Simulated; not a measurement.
# Ta$_{2}$Si: a changed input and its effect

System: Ta$_{2}$Si (I4/mcm, 6 atoms in the cell).
Method of run 1: DFT r2SCAN, scalar-relativistic, plane waves, PAW, no spin polarisation.

The structure derives from a Materials Project entry. Text and figures count atoms from 1; the logs count them from 0 in places.

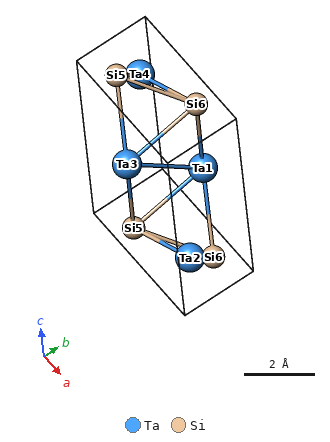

Figure 1. The structure as given in the input (ball-and-stick view of the cell of the calculation, seen slightly off an axis; atoms are numbered from 1 in the order of the input). An atom can appear more than once, as a periodic image. Near neighbours in the periodic cell (some may lie outside the picture): Ta has 4 Si at 2.63 Å and 3 Ta at 2.86 to 2.94 Å; Si has 2 Si at 2.52 Å and 8 Ta at 2.63 Å.

**The input, run 1**
```yaml
crystal:
  lattice:
    - [-3.0877629443, 3.0877629443, 2.5236412193]
    - [3.0877629443, -3.0877629443, 2.5236412193]
    - [3.0877629443, 3.0877629443, -2.5236412193]
  atoms:
    - { symbol: Ta, position: [0.66359321, 0.83640679, 0.5] }
    - { symbol: Ta, position: [0.83640679, 0.33640679, 0.17281358] }
    - { symbol: Ta, position: [0.33640679, 0.16359321, 0.5] }
    - { symbol: Ta, position: [0.16359321, 0.66359321, 0.82718642] }
    - { symbol: Si, position: [0.25, 0.25, 0.0] }
    - { symbol: Si, position: [0.75, 0.75, 0.0] }
basis:
  ecutwfc: 500
kpoints:
  mp_grid: { grid: [10, 10, 10] }
hamiltonian:
  xc: r2scan
scf:
  occupations: { method: gaussian, width: 0.1 }
output:
  forces: true
  stress: true
  eigenvalues: true
  populations: true
  write_density: true
  write_potential: true
  elf: true
  volumetric_format: npy
```

Launched with:
```bash
dft run input.yaml --threads 1 --pin off --max-ram 2560MiB --backend cpu --events-out ev --progress --plain --runs-dir out
```

Hardware: 1 thread of Intel Xeon @ 2.50GHz (Skylake/Cascade Lake), 189 GiB of memory available, shared host.

**Output, shortened to warnings, some set-up lines, iterations and results (run 1)**
```
Basis set: ecut = 500 eV, 2473 PW (Γ), exchange–correlation on 160×160×160 points (64 copies of the dense FFT grid, shifted against one another)
Symmetry: 16 space group operations
k-points: 102 of 1000
Initial density: superposition of atomic densities (neutral atoms: chi_scale 0, normalization atom), corrected by the library's trained network
[...]
SCF iter   1: F=—  HF=-41058.992182 eV  |F-HF|=—  |Δ(HF+E_count)|=         —  Δρ=5.85e-3  dr2=2.36e-2  dr2_τ=9.80e-2  ethr=1.77e-3  ⟨swp⟩=5.7  Hψ=15772  notcnv=0
SCF iter   2: F=—  HF=-41059.078765 eV  |F-HF|=—  |Δ(HF+E_count)|=   8.66e-2  Δρ=4.02e-3  dr2=9.65e-3  dr2_τ=7.53e-4  ethr=3.93e-5  ⟨swp⟩=2.0  Hψ=7020  notcnv=0
SCF iter   3: F=—  HF=-41059.081150 eV  |F-HF|=—  |Δ(HF+E_count)|=   2.38e-3  Δρ=4.58e-4  dr2=1.96e-4  dr2_τ=1.26e-4  ethr=1.61e-5  ⟨swp⟩=2.0  Hψ=5119  notcnv=0
SCF iter   4: F=—  HF=-41059.081188 eV  |F-HF|=—  |Δ(HF+E_count)|=   3.76e-5  Δρ=1.43e-4  dr2=1.57e-5  dr2_τ=9.29e-7  ethr=3.26e-7  ⟨swp⟩=2.3  Hψ=5745  notcnv=0
SCF iter   5: F=—  HF=-41059.081186 eV  |F-HF|=—  |Δ(HF+E_count)|=   1.27e-6  Δρ=2.41e-5  dr2=5.28e-7  dr2_τ=1.27e-7  ethr=2.62e-8  ⟨swp⟩=2.0  Hψ=5101  notcnv=0
SCF iter   6: F=-41059.081186 eV  HF=-41059.081186 eV  |F-HF|=1.10e-8  |Δ(HF+E_count)|=   1.08e-7  Δρ=9.29e-6  dr2=5.81e-8  dr2_τ=4.45e-9  ethr=1.67e-10  ⟨swp⟩=14.3  Hψ=27959 …
SCF 1 converged in 6 iterations: F = -41059.081186 eV  dr2 = 5.81e-8
SCF converged after 6 iterations
Free energy (F): -41059.081186 eV
Harris-Foulkes:  -41059.081186 eV  (|F-HF|=1.10e-8)
Internal energy: -41059.066252 eV  (E = F + TS)
E sigma→0 (E₀):  -41059.073719 eV
Entropy (-TS):   -0.014935 eV (-2.489 meV/atom)
Fermi energy:    17.510796 eV
--- Per-component energies (eV) ---
  E_band       = -472.677423
  E_kinetic    = 1556.797586
  E_local      = -2485.612634  (includes V_loc(G=0)·N_el)
  E_nonlocal   = 106.666406
  E_hartree    = 891.897323
  E_xc         = -926.282603
  E_vxc        = -995.311768  (∫ρ·V_xc dr)
  E_paw        = -34731.262810  (= ΣΔE_a)
  E_vpaw       = -487.622553  (= ΣTr[D̂ρ^β])
  E_aug_tail   = 0.000329  (compensation charges beyond the density's cutoff)
  E_vtau       = 48.614877  (kinetic-family band-sum trace: ∫τ·v_τ [+ j·A + Jᵃ·Aᵃ] dr)
  E_ewald      = -5468.091862
  E_core_change = -3.177987  (= ΣΔE_core)
  E_smearing   = -0.014935  (= −TS)
  E_closure    = 0.000000  (closes the sum)
  Σ components = -41059.081186   (vs F -41059.081186, Δ=0.00e0)
--- Forces (eV/Å), atoms counted from 1 ---
  atom   1  Ta     0.00016517    -0.00016517    -0.00000000
  atom   2  Ta     0.00016517     0.00016517     0.00000000
  atom   3  Ta    -0.00016517     0.00016517     0.00000000
  atom   4  Ta    -0.00016517    -0.00016517     0.00000000
  atom   5  Si    -0.00000000     0.00000000     0.00000000
  atom   6  Si     0.00000000     0.00000000     0.00000000
  max |Σ_I F_I| component: 1.39e-17 eV/Å
--- Stress (GPa, compression-positive) ---
       -0.567684       0.000000       0.000000
        0.000000      -0.567684      -0.000000
        0.000000       0.000000      -0.231274
  P = ⅓ Tr σ = -0.4555 GPa (-4.555 kbar)
--- Löwdin populations: 6 sites ---
  site symbol       q [e]
     0     Ta     12.7630
     1     Ta     12.7630
     2     Ta     12.7630
     3     Ta     12.7630
     4     Si      4.1701
     5     Si      4.1701
  spilling = 0.010126 (of n_electrons = 60.000000)
```

The input of run 2 differs as follows (lines with − go, lines with + come):
```diff
-  ecutwfc: 500
+  ecutwfc: 420
-  xc: r2scan
+  xc: lda
-  populations: true
```

Predict how the results change.

The total energies belong to different methods, so their difference says nothing on which is more stable or more accurate. The pressure goes from −0.46 to −7.62 GPa. The largest force goes from 0.000 to 0.037 eV/Å. The functional changes from r2SCAN to LDA. The number of SCF iterations is the same. The plane waves at Γ go from 2473 to 1945. On the same kind of shared host run 2 took about 0.53 times as long.

**Output, shortened to warnings, some set-up lines, iterations and results (run 2)**
```
Basis set: ecut = 420 eV, 1945 PW (Γ)
Symmetry: 16 space group operations
k-points: 102 of 1000
Initial density: superposition of atomic densities (neutral atoms: chi_scale 0, normalization atom), corrected by the library's trained network
[...]
SCF iter   1: F=—  HF=-39951.183973 eV  |F-HF|=—  |Δ(HF+E_count)|=         —  Δρ=5.17e-3  dr2=1.85e-2  ethr=1.77e-3  ⟨swp⟩=5.6  Hψ=15401  notcnv=0
SCF iter   2: F=—  HF=-39951.181267 eV  |F-HF|=—  |Δ(HF+E_count)|=   2.71e-3  Δρ=3.05e-3  dr2=5.85e-3  ethr=3.08e-5  ⟨swp⟩=2.0  Hψ=5031  notcnv=0  defer=1
SCF iter   3: F=—  HF=-39951.180209 eV  |F-HF|=—  |Δ(HF+E_count)|=   1.06e-3  Δρ=4.16e-4  dr2=1.44e-4  ethr=9.76e-6  ⟨swp⟩=2.2  Hψ=4573  notcnv=0  defer=1
SCF iter   4: F=—  HF=-39951.180169 eV  |F-HF|=—  |Δ(HF+E_count)|=   3.93e-5  Δρ=8.30e-5  dr2=3.05e-6  ethr=2.40e-7  ⟨swp⟩=2.0  Hψ=5021  notcnv=0  defer=1
SCF iter   5: F=—  HF=-39951.180167 eV  |F-HF|=—  |Δ(HF+E_count)|=   2.71e-6  Δρ=7.39e-6  dr2=6.43e-8  ethr=5.08e-9  ⟨swp⟩=2.0  Hψ=5058  notcnv=0  defer=1
SCF iter   6: F=-39951.180167 eV  HF=-39951.180167 eV  |F-HF|=4.26e-9  |Δ(HF+E_count)|=   1.14e-8  Δρ=1.78e-6  dr2=5.61e-9  ethr=1.07e-10  ⟨swp⟩=10.3  Hψ=24918  notcnv=0
SCF 1 converged in 6 iterations: F = -39951.180167 eV  dr2 = 5.61e-9
SCF converged after 6 iterations
Free energy (F): -39951.180167 eV
Harris-Foulkes:  -39951.180167 eV  (|F-HF|=4.26e-9)
Internal energy: -39951.163952 eV  (E = F + TS)
E sigma→0 (E₀):  -39951.172059 eV
Entropy (-TS):   -0.016215 eV (-2.703 meV/atom)
Fermi energy:    17.238414 eV
--- Per-component energies (eV) ---
  E_band       = -435.788430
  E_kinetic    = 1554.287229
  E_local      = -2515.734380  (includes V_loc(G=0)·N_el)
  E_nonlocal   = 133.266484
  E_hartree    = 894.158093
  E_xc         = -982.133057
  E_vxc        = -917.259815  (∫ρ·V_xc dr)
  E_paw        = -33568.121330  (= ΣΔE_a)
  E_vpaw       = -478.666372  (= ΣTr[D̂ρ^β])
  E_aug_tail   = 0.000600  (compensation charges beyond the density's cutoff)
  E_ewald      = -5468.091862
  E_core_change = 1.204273  (= ΣΔE_core)
  E_smearing   = -0.016215  (= −TS)
  E_closure    = 0.000000  (closes the sum)
  Σ components = -39951.180167   (vs F -39951.180167, Δ=0.00e0)
--- Forces (eV/Å), atoms counted from 1 ---
  atom   1  Ta     0.02614936    -0.02614936    -0.00000000
  atom   2  Ta     0.02614936     0.02614936     0.00000000
  atom   3  Ta    -0.02614936     0.02614936    -0.00000000
  atom   4  Ta    -0.02614936    -0.02614936     0.00000000
  atom   5  Si     0.00000000     0.00000000     0.00000000
  atom   6  Si    -0.00000000    -0.00000000     0.00000000
  max |Σ_I F_I| component: 9.02e-17 eV/Å
--- Stress (GPa, compression-positive) ---
       -8.090771      -0.000000       0.000000
       -0.000000      -8.090771       0.000000
       -0.000000       0.000000      -6.681409
  P = ⅓ Tr σ = -7.6210 GPa (-76.210 kbar)
```

**The two runs side by side**

```tsv
quantity	run 1	run 2
outcome	converged	converged
free energy per atom (eV)	−6843.1802	−6658.5300
energy per atom, smearing taken to zero (eV)	−6843.1790	−6658.5287
gap on the mesh (eV)	0.00	0.00
pressure (GPa)	−0.46	−7.62
largest force (eV/Å)	0.000	0.037
SCF iterations	6	6
irreducible k-points	102	102
plane waves at Γ	2473	1945
wall time (shared host)	96 s	51 s
```

For both runs: Spin–orbit coupling is left out, which matters for Ta. For run 2: The cell is under a tension of 7.6 GPa at this level, so it is not at its volume of zero pressure.
